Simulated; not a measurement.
Consider InP.

Input

```
crystal:
  lattice:
    - [-5.8280390988, 5.8280390988, -5.8280390988]
    - [5.8280390988, -5.8280390988, -5.8280390988]
    - [-5.8280390988, -5.8280390988, 5.8280390988]
  atoms:
    - { symbol: In, position: [0.5, 0.25, 0.25] }
    - { symbol: In, position: [0.25, 0.25, 0.5] }
    - { symbol: In, position: [0.0, 0.25, 0.75] }
    - { symbol: In, position: [0.75, 0.0, 0.25] }
    - { symbol: In, position: [0.75, 0.25, 0.0] }
    - { symbol: In, position: [0.5, 0.0, 0.5] }
    - { symbol: In, position: [0.25, 0.0, 0.75] }
    - { symbol: In, position: [0.0, 0.75, 0.25] }
    - { symbol: In, position: [1.0, 1.0, 1.0] }
    - { symbol: In, position: [0.75, 0.75, 0.5] }
    - { symbol: In, position: [0.5, 0.75, 0.75] }
    - { symbol: In, position: [0.25, 0.5, 0.25] }
    - { symbol: In, position: [0.25, 0.75, 0.0] }
    - { symbol: In, position: [0.0, 0.5, 0.5] }
    - { symbol: In, position: [0.75, 0.5, 0.75] }
    - { symbol: In, position: [0.5, 0.5, 0.0] }
    - { symbol: P, position: [0.5, 0.0, 0.25] }
    - { symbol: P, position: [0.25, 0.0, 0.5] }
    - { symbol: P, position: [0.0, 0.0, 0.75] }
    - { symbol: P, position: [0.75, 0.75, 0.25] }
    - { symbol: P, position: [0.75, 0.0, 0.0] }
    - { symbol: P, position: [0.5, 0.75, 0.5] }
    - { symbol: P, position: [0.25, 0.75, 0.75] }
    - { symbol: P, position: [0.0, 0.5, 0.25] }
    - { symbol: P, position: [0.0, 0.75, 0.0] }
    - { symbol: P, position: [0.75, 0.5, 0.5] }
    - { symbol: P, position: [0.5, 0.5, 0.75] }
    - { symbol: P, position: [0.25, 0.25, 0.25] }
    - { symbol: P, position: [0.25, 0.5, 0.0] }
    - { symbol: P, position: [0.0, 0.25, 0.5] }
    - { symbol: P, position: [0.75, 0.25, 0.75] }
    - { symbol: P, position: [0.5, 0.25, 0.0] }
basis:
  ecutwfc: 420
  xc_grid: 2
kpoints:
  mp_grid: { grid: [2, 2, 2], shift: [0.5, 0.5, 0.5] }
hamiltonian:
  xc: lda
scf:
  occupations: { method: gaussian, width: 0.01 }
output:
  forces: true
  stress: true
  eigenvalues: true
  write_density: true
  write_potential: true
  elf: true
  volumetric_format: npy
```

Run with:

```sh
dft run input.yaml --threads 4 --pin off --max-ram 8192MiB --backend cpu --events-out ev --progress --plain --runs-dir out
```

Space group F-43m; a cell that goes back to a database of computed crystals (as listed there, or changed since), not necessarily the ambient phase.

Theory: DFT LDA, scalar-relativistic, plane waves, PAW.

**What can the converged valence pseudo-density and electron localisation function tell about the bonding?**

In–P (2.52 Å): the density is about 0.46 e/Å³ at the midpoint; the ELF peaks at about 0.90 in the valence shell of P, 0.9 Å from its nucleus, and is about 0.55 at the midpoint.

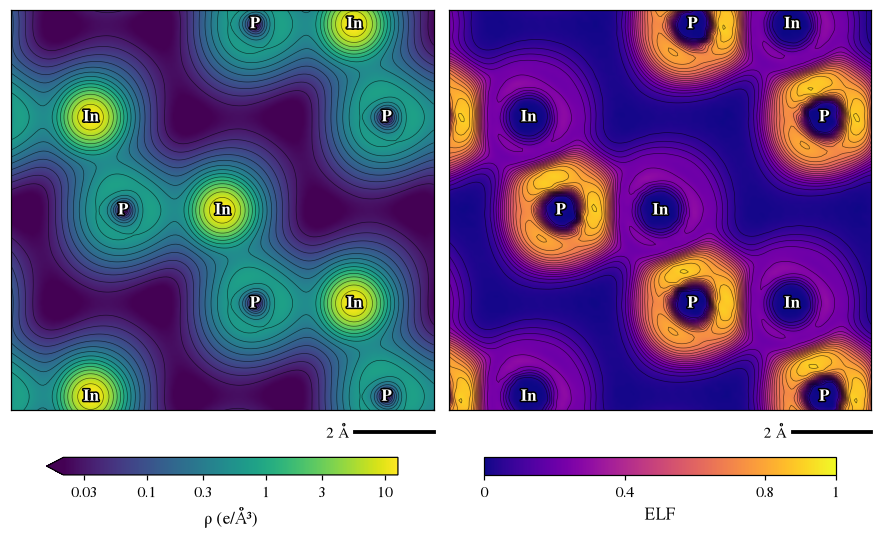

Computed valence pseudo-density and electron localisation function on the (100) plane of the calculation cell, in this order. 

The density is the valence pseudo-density of a PAW calculation; it isn't the true density close to the nuclei.

Cost: the LDA single point behind this (32 atoms in its input) took 12 s (wall time) on 4 threads of Arm Neoverse V2, with a peak memory of 1.5 GiB. The host was shared, so the time is rough. The program was a development build.
